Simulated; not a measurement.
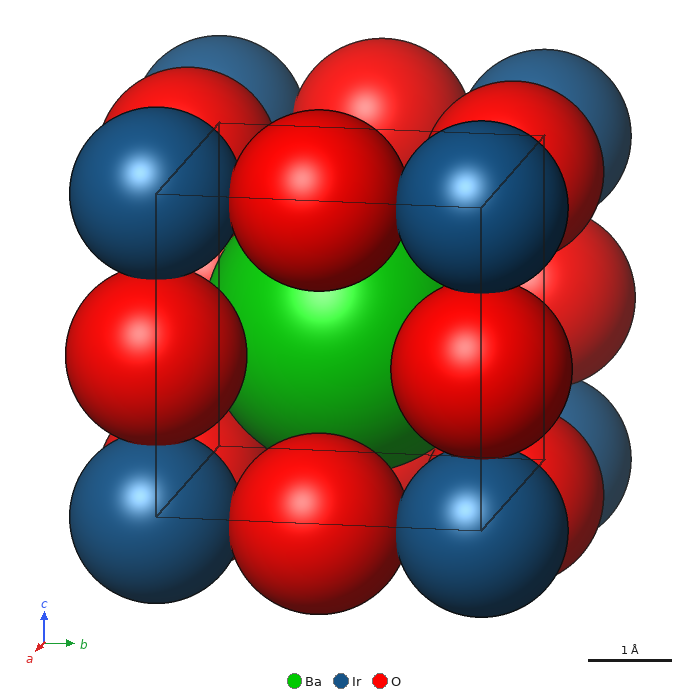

Shown here is a space-filling view of the crystal, taken slightly off an axis. Thin lines show the conventional unit cell, with boundary atoms drawn in all their periodic places. Cell: a = 4.03 Å, b = 4.03 Å, c = 4.03 Å, α = 90.00°, β = 90.00°, γ = 90.00°.

Provenance: a structure as deposited in the Crystallography Open Database. Earlier steps of the study may have refined or changed the cell and positions. It was run through an electronic-structure code as a DFT input.

### What structure is drawn here?

Chemical formula BaIrO₃. The space group is Pm-3m (No. 221); the lattice is primitive cubic. The structure is of the kind named cubic perovskite. Cell content 1 Ba, 1 Ir, 3 O; Z = 1. Each Ba has twelve O in a cuboctahedral arrangement at about 2.8 Å. The Ir atoms are each bonded to six O in an octahedral arrangement at about 2.0 Å. O is coordinated by four Ba and two Ir in a distorted octahedral arrangement (about 2.8 Å to Ba, 2.0 Å to Ir).

Results below were computed with DFT r2SCAN, scalar-relativistic, plane waves, PAW; the settings were a cutoff energy of 500 eV, a 10×10×10 k-point grid, Gaussian smearing of 0.1 eV, no spin polarisation.

### Classify it as metallic or gapped, with the value.

No gap: in this calculation bands cross the Fermi level.

### What does a Bader analysis give?

Ba +1.60 e; Ir +1.80 e; O -1.13 e.

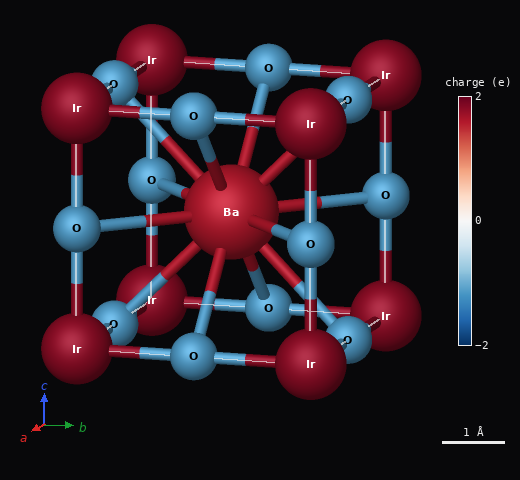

The atoms coloured by those charges. The run's cell of 5 atoms is drawn.

### Does this geometry sit at a stationary point of the energy?

Yes. All forces vanish to within 0.01 eV/Å. The pressure is 0.0 GPa, close to zero.

Cost: the run behind this (5 atoms in its input, 2 SCF iterations) took 57 s (wall time) on one thread (processor not recorded). The program was a development build.
